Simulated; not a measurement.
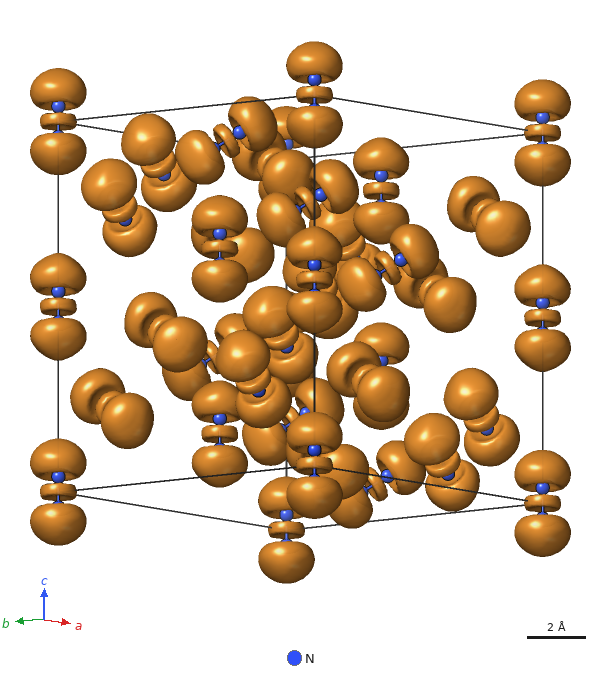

*N. Isosurface of the ELF at 0.75 (orange), seen at an oblique angle. Only the valence region is drawn (cores and ρ < 0.01 e/Å³ removed). Sticks mark near contacts.*

Space group R-3c; a cell that goes back to a database of computed crystals (as listed there, or changed since), not necessarily the ambient phase; started from the database structure prototype, which need not be the ambient phase.

Theory: DFT, PBE-D3(BJ), plane waves, PAW.

In a PAW calculation such maps are meaningful between the atoms, not at the nuclei.

Input

```
crystal:
  lattice:
    - [4.9308690349, 2.8468385646, 4.4024911852]
    - [-4.9308690349, 2.8468385646, 4.4024911852]
    - [0.0, -5.6936771292, 4.4024911852]
  atoms:
    - { symbol: "N", position: [0.55861181, 0.04238325, 0.72083057] }
    - { symbol: "N", position: [0.95761675, 0.27916943, 0.44138819] }
    - { symbol: "N", position: [0.72083057, 0.55861181, 0.04238325] }
    - { symbol: "N", position: [0.95814088, 0.95814088, 0.95814088] }
    - { symbol: "N", position: [0.54238325, 0.05861181, 0.22083057] }
    - { symbol: "N", position: [0.77916943, 0.45761675, 0.94138819] }
    - { symbol: "N", position: [0.27916943, 0.44138819, 0.95761675] }
    - { symbol: "N", position: [0.04185912, 0.04185912, 0.04185912] }
    - { symbol: "N", position: [0.45761675, 0.94138819, 0.77916943] }
    - { symbol: "N", position: [0.54185912, 0.54185912, 0.54185912] }
    - { symbol: "N", position: [0.44138819, 0.95761675, 0.27916943] }
    - { symbol: "N", position: [0.45814088, 0.45814088, 0.45814088] }
    - { symbol: "N", position: [0.04238325, 0.72083057, 0.55861181] }
    - { symbol: "N", position: [0.94138819, 0.77916943, 0.45761675] }
    - { symbol: "N", position: [0.22083057, 0.54238325, 0.05861181] }
    - { symbol: "N", position: [0.05861181, 0.22083057, 0.54238325] }
kpoints:
  mp_grid: { grid: [4, 4, 4] }
hamiltonian:
  xc: pbe
  dispersion: d3bj
scf:
  occupations: { method: fermi_dirac, width: 0.02 }
relax:
  f_tol: 0.005
  cell: {}
output:
  write_density: true
  write_potential: true
  elf: true
  volumetric_format: npy
```

Below, planes, directions and counts refer to the conventional cell (a = 9.74 Å, b = 9.74 Å, c = 13.21 Å, α = 90.00°, β = 90.00°, γ = 120.00°).

The fields are those of the relaxed geometry.

Identify the bonds, lone pairs and shells in this picture.

At this value the surface marks out 24 regions between bonded N–N atoms (shared pairs) and 48 lobes on N, pointing away from the bonds (lone pairs), counted in one cell of 48 atoms. Any copies at cell faces, edges or corners count once. Profiles from the grid: N–N (1.10 Å): the ELF peaks at about 0.85 between the atoms (inside overlapping PAW spheres, so only a guide): a short, multiple covalent bond.

Cost: the PBE-D3(BJ) relaxation behind this (16 atoms in its input) took 40 s of wall time on one NVIDIA H100 GPU, with 2 threads of AMD EPYC 7R13 (Zen 3). The host was shared, and the program was a development build.
